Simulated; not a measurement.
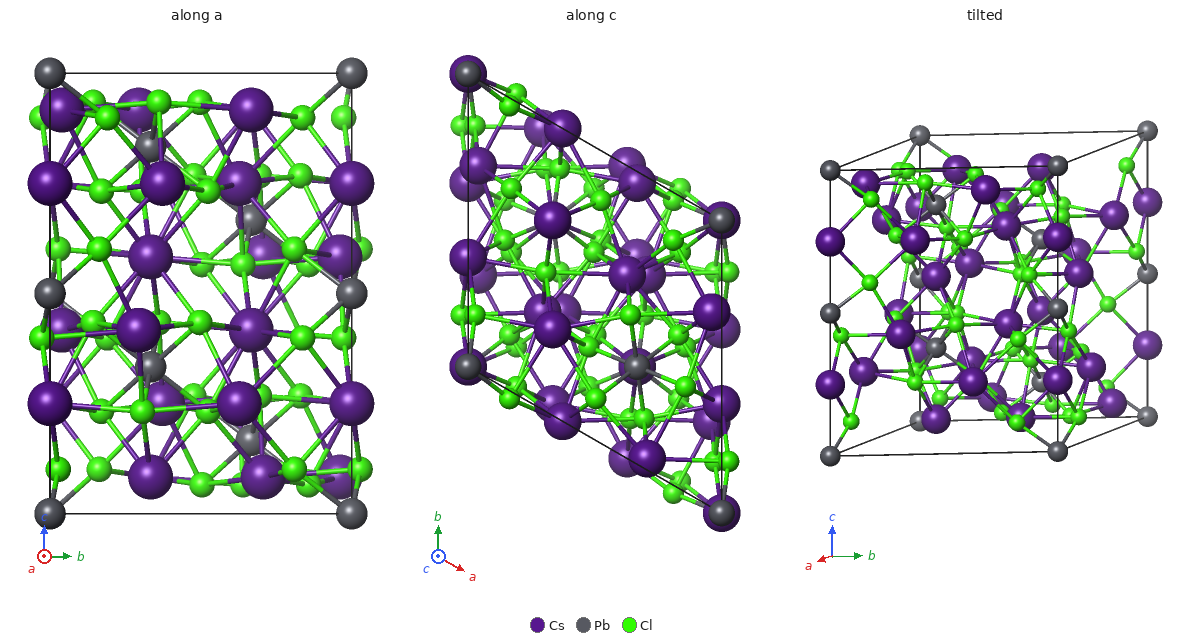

Structure drawing (ball-and-stick), viewed along the a axis, along the c axis and slightly off an axis. The conventional unit cell is drawn as a box.

Edges and angles: a = 13.25 Å, b = 13.25 Å, c = 16.75 Å, α = 90.00°, β = 90.00°, γ = 120.00°.

A stick is drawn for Cl–Cs up to 4.50 Å, Cl–Pb up to 3.22 Å (cut-off distances).

The composition is Cs₄PbCl₆.

Q: Identify the Bravais lattice.

A: Rhombohedral (trigonal R) lattice; the crystal system is trigonal.

Q: Which atoms are bonded to Pb?

A: Each Pb has six Cl in an octahedral arrangement at about 2.9 Å.

Q: What lies around Cl?

A: Five Cs and one Pb in a distorted octahedral arrangement (about 3.4 to 3.7 Å to Cs, 2.9 Å to Pb).

Its origin is a structure listed in the Materials Project. Earlier steps of the study may have refined or changed the cell and positions. The program was used for an electronic-structure calculation on it.

Time and hardware: the run behind this (22 atoms in its input) took 1.9 min of wall time on one thread of Arm Neoverse N1. The host was shared, and the program was a development build.
